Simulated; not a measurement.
# Energy of C along a shift of atoms along one path

System: C (Cmm2, 8 atoms in the cell).
Method: DFT PBE, scalar-relativistic, plane waves, PAW, no spin polarisation.

The 7 runs differ only in the geometry, by a shift of atoms along one path in a fixed cell. The shift s is measured from run 4: C1 moves along the Cartesian direction (0.00, 0.00, −1.00). The structure derives from an entry of the Crystallography Open Database.

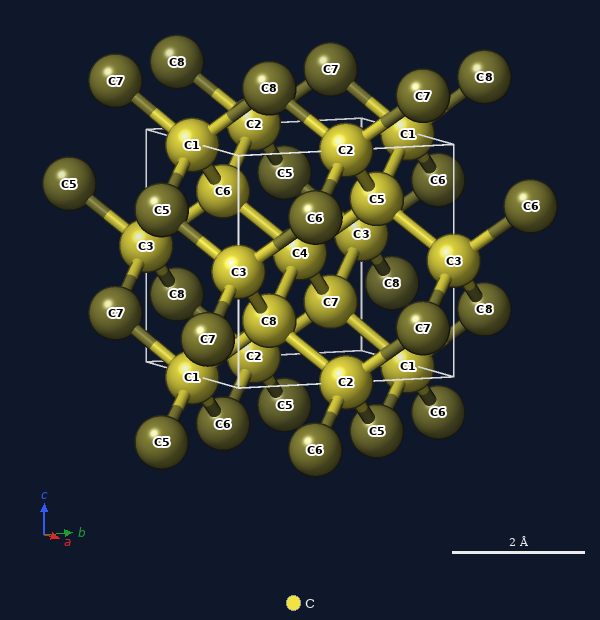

Figure 1. The structure of run 4 (ball-and-stick view of the cell of the calculation, seen slightly off an axis; neighbours outside the cell are drawn fainter; atoms are numbered from 1 in the order of the input).

**Input of run 4**
```yaml
crystal:
  lattice:
    - [3.5714750638, 0.0, 0.0]
    - [0.0, -3.5714750638, 0.0]
    - [0.0, 0.0, -3.5714750638]
  atoms:
    - { symbol: C, position: [0.5, 0.0, -0.0104998633] }
    - { symbol: C, position: [0.0, 0.5, 0.0] }
    - { symbol: C, position: [0.0, 0.0, 0.5] }
    - { symbol: C, position: [0.5, 0.5, 0.5] }
    - { symbol: C, position: [0.75, 0.75, 0.75] }
    - { symbol: C, position: [0.25, 0.25, 0.75] }
    - { symbol: C, position: [0.25, 0.75, 0.25] }
    - { symbol: C, position: [0.75, 0.25, 0.25] }
basis:
  ecutwfc: 420
kpoints:
  mp_grid: { grid: [6, 6, 6] }
hamiltonian:
  xc: pbe
scf:
  occupations: { method: gaussian, width: 0.05 }
output:
  forces: true
  stress: true
  eigenvalues: true
```

Command:
```bash
dft run input.yaml --threads 1 --pin off --max-ram 2560MiB --backend cpu --events-out ev --progress --plain --runs-dir out
```

Run 2 differs from it as follows:
```diff
-    - { symbol: C, position: [0.5, 0.0, -0.0104998633] }
+    - { symbol: C, position: [0.5, 0.0, -0.0209997266] }
```

**Results, with one run withheld**

| run | shift s of C1 (Å) | free energy per atom, from the lowest run given (meV) | pressure (GPa) | gap on the mesh (eV) | force along the path (eV/Å) |
| --- | --- | --- | --- | --- | --- |
| 1 | −0.0500 | 20.52 | 0.83 | 3.77 | 3.818 |
| 2 | −0.0375 | ? | ? | ? | ? |
| 3 | −0.0250 | 10.28 | 0.45 | 3.89 | 2.736 |
| 4 | 0.0000 | 3.43 | 0.19 | 4.00 | 1.645 |
| 5 | 0.0125 | 1.29 | 0.11 | 4.05 | 1.097 |
| 6 | 0.0250 | 0.00 | 0.06 | 4.10 | 0.549 |
| 7 | 0.0875 | 6.43 | 0.30 | 3.94 | −2.191 |

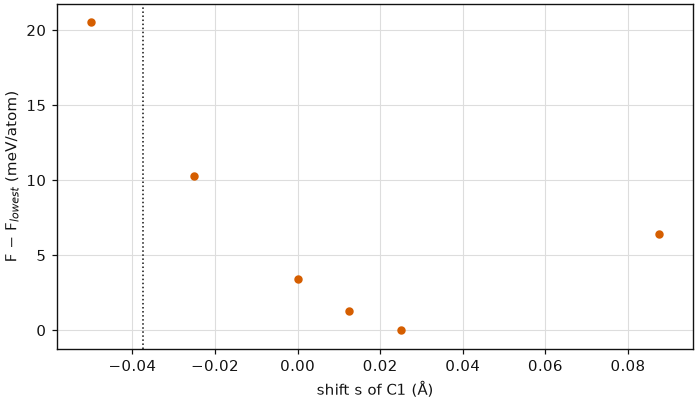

Figure 2. Free energy per atom of the runs given; the dotted line marks run 2.

What should run 2 give?

A cubic polynomial in the coordinate, fitted to the 6 runs given, misses them by under 0.01 meV per atom. With x = s − 0.0083, it reads F = 1.9141 − 160.33 x + 2732.7 x² + 147.31 x³ (meV per atom). At run 2 it gives 14.98 meV per atom, and the run itself gives 14.98. The slope of the fit gives a force −dF/ds of 3.278 eV/Å along the path (summed over the atoms that move), and the printed forces give 3.278 eV/Å. The fit has its minimum at s = 0.0376 Å. The gap on the mesh lies between 3.77 eV (run 1) and 4.10 eV (run 6); run 2 has 3.83 eV. These are gaps of this functional on this mesh, which can miss the band edges; they aren't the measured gap.

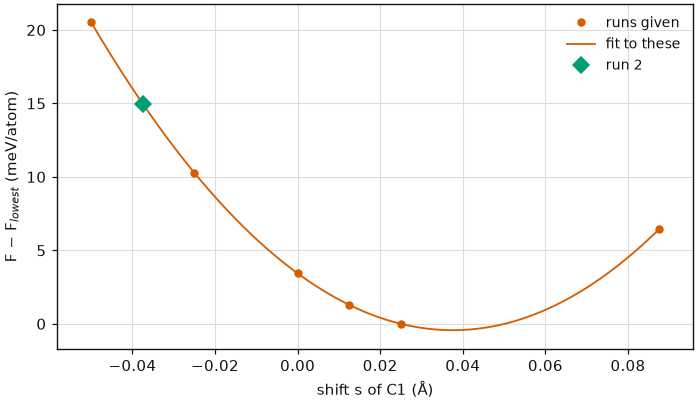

Figure 3. The fit and the withheld run.

**Output, shortened to warnings, some set-up lines, iterations and results (run 2)**
```
Basis set: ecut = 420 eV, 895 PW (Γ), exchange–correlation on 48×48×48 points (8 copies of the dense FFT grid, shifted against one another)
Symmetry: 4 space group operations
k-points: 52 of 216 (time reversal used)
Initial density: superposition of atomic densities (neutral atoms: chi_scale 0, normalization atom), corrected by the library's trained network
[...]
SCF iter   1: F=—  HF=-2006.338931 eV  |F-HF|=—  |Δ(HF+E_count)|=         —  Δρ=1.99e-3  dr2=6.17e-4  ethr=1.77e-3  ⟨swp⟩=5.5  Hψ=6029  notcnv=0  defer=4
SCF iter   2: F=—  HF=-2006.339028 eV  |F-HF|=—  |Δ(HF+E_count)|=   9.67e-5  Δρ=1.07e-3  dr2=1.73e-4  ethr=1.93e-6  ⟨swp⟩=2.3  Hψ=2440  notcnv=0  defer=21
SCF iter   3: F=—  HF=-2006.339242 eV  |F-HF|=—  |Δ(HF+E_count)|=   2.15e-4  Δρ=8.29e-5  dr2=1.23e-6  ethr=5.42e-7  ⟨swp⟩=2.1  Hψ=1861  notcnv=0  defer=6
SCF iter   4: F=—  HF=-2006.339476 eV  |F-HF|=—  |Δ(HF+E_count)|=   2.34e-4  Δρ=3.06e-5  dr2=1.19e-7  ethr=3.83e-9  ⟨swp⟩=2.0  Hψ=1922  notcnv=0  defer=6
SCF iter   5: F=-2006.339476 eV  HF=-2006.339476 eV  |F-HF|=9.25e-11  |Δ(HF+E_count)|=   1.53e-7  Δρ=6.70e-6  dr2=1.17e-8  ethr=3.73e-10  ⟨swp⟩=2.0  Hψ=1903  notcnv=0  defer=6
SCF iter   6: F=-2006.339476 eV  HF=-2006.339476 eV  |F-HF|=1.76e-10  |Δ(HF+E_count)|=   4.06e-9  Δρ=1.07e-6  dr2=2.74e-10  ethr=3.66e-11  ⟨swp⟩=4.8  Hψ=4281  notcnv=0
SCF 1 converged in 6 iterations: F = -2006.339476 eV  dr2 = 2.74e-10
SCF converged after 6 iterations
Free energy (F): -2006.339476 eV
Harris-Foulkes:  -2006.339476 eV  (|F-HF|=1.76e-10)
Internal energy: -2006.339476 eV  (E = F + TS)
E sigma→0 (E₀):  -2006.339476 eV
Fermi energy:    15.449000 eV
--- Per-component energies (eV) ---
  E_band       = 137.236545
  E_kinetic    = 737.196159
  E_local      = -491.481909  (includes V_loc(G=0)·N_el)
  E_nonlocal   = 213.165853
  E_hartree    = 107.517461
  E_xc         = -389.458774
  E_vxc        = -483.476088  (∫ρ·V_xc dr)
  E_paw        = -793.693883  (= ΣΔE_a)
  E_vpaw       = -53.202340  (= ΣTr[D̂ρ^β])
  E_aug_tail   = 0.000072  (compensation charges beyond the density's cutoff)
  E_ewald      = -1389.584454
  E_smearing   = -0.000000  (= −TS)
  E_closure    = 0.000000  (closes the sum)
  Σ components = -2006.339476   (vs F -2006.339476, Δ=0.00e0)
--- Forces (eV/Å), atoms counted from 1 ---
  atom   1  C     -0.00000000     0.00000000    -3.27826759
  atom   2  C     -0.00000000     0.00000000    -0.43521148
  atom   3  C     -0.00000000     0.00000000     0.48667787
  atom   4  C     -0.00000000     0.00000000     0.48667787
  atom   5  C      0.26429959     0.26429959     0.73649568
  atom   6  C     -0.26429959    -0.26429959     0.73649568
  atom   7  C      0.15827730    -0.15827730     0.63356770
  atom   8  C     -0.15827730     0.15827730     0.63356770
  max |Σ_I F_I| component: 3.44e-6 eV/Å
--- Stress (GPa, compression-positive) ---
        0.801657       0.749440       0.000000
        0.749440       0.801657       0.000000
        0.000000       0.000000       0.267931
  P = ⅓ Tr σ = 0.6237 GPa (6.237 kbar)
```

Run times: 7 timed runs behind this (PBE single point; inputs of 8 atoms) took 4 to 4.7 s of wall time each (median 4.6 s), on one thread of Arm Neoverse V2. The hosts were shared, and the program was a development build.
